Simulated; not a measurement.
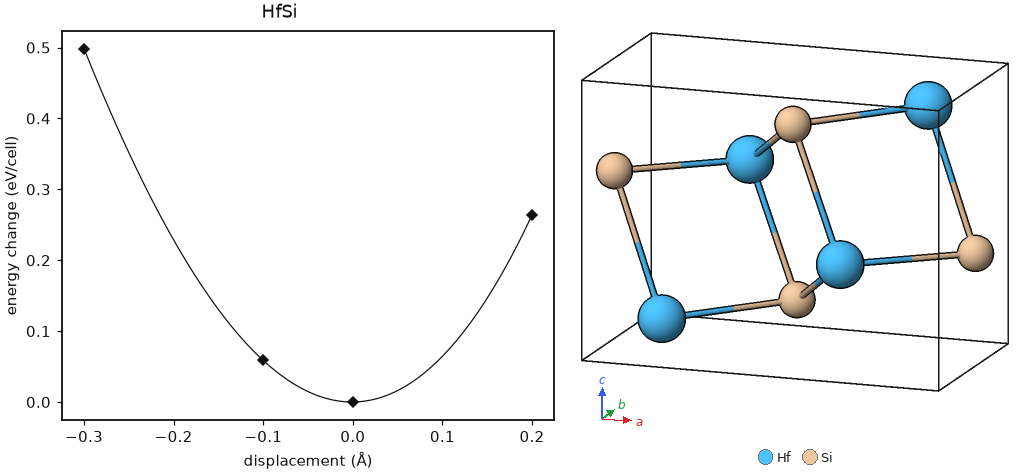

The plot gives the computed energy change against displacement for HfSi, space group Pnma (No. 62). The cell is drawn beside the plot.

The given structure:
```yaml
crystal:
  lattice:
    - [6.82181, 0.00000, 0.00000]
    - [0.00000, 3.75964, 0.00000]
    - [0.00000, 0.00000, 5.20174]
  atoms:
    - { symbol: Hf, position: [0.17559, 0.25000, 0.12649] }
    - { symbol: Hf, position: [0.32441, 0.75000, 0.62649] }
    - { symbol: Hf, position: [0.67559, 0.25000, 0.37351] }
    - { symbol: Hf, position: [0.82441, 0.75000, 0.87351] }
    - { symbol: Si, position: [0.04306, 0.25000, 0.64020] }
    - { symbol: Si, position: [0.45694, 0.75000, 0.14020] }
    - { symbol: Si, position: [0.54306, 0.25000, 0.85980] }
    - { symbol: Si, position: [0.95694, 0.75000, 0.35980] }
```

Calculation: one atom of a crystal moved along a line, all else fixed, by plane-wave density functional theory with PAW datasets, free energies less that of the undisturbed cell; scalar-relativistic. Level: PBEsol, no spin polarisation.

wave cutoff 420 eV; k mesh 6×10×8; occupations Gaussian; smearing width 0.15 eV; k shift (0, 0, 0) (mesh steps); start relaxed; moved atom 1; direction (−0.3366, 0, −0.9417) (Cartesian unit vector).

Is the given structure stable along this path?

Answer. Yes: the energy rises on both sides of the starting structure, which is therefore a minimum along this path.

Cost: 4 of the runs behind this (PBEsol single point; inputs of 8 atoms) took 41 s to 2.3 min of wall time each, on 2 threads of Intel Xeon Platinum 8259CL (Skylake/Cascade Lake) or Intel Xeon at 2.5 GHz (Skylake/Cascade Lake). Launch command: `dft run input.yaml --threads 2 --pin off --max-ram 5120MiB --backend cpu --events-out ev --progress --plain --runs-dir out`. The hosts were shared, so the times are rough. The program was a development build.
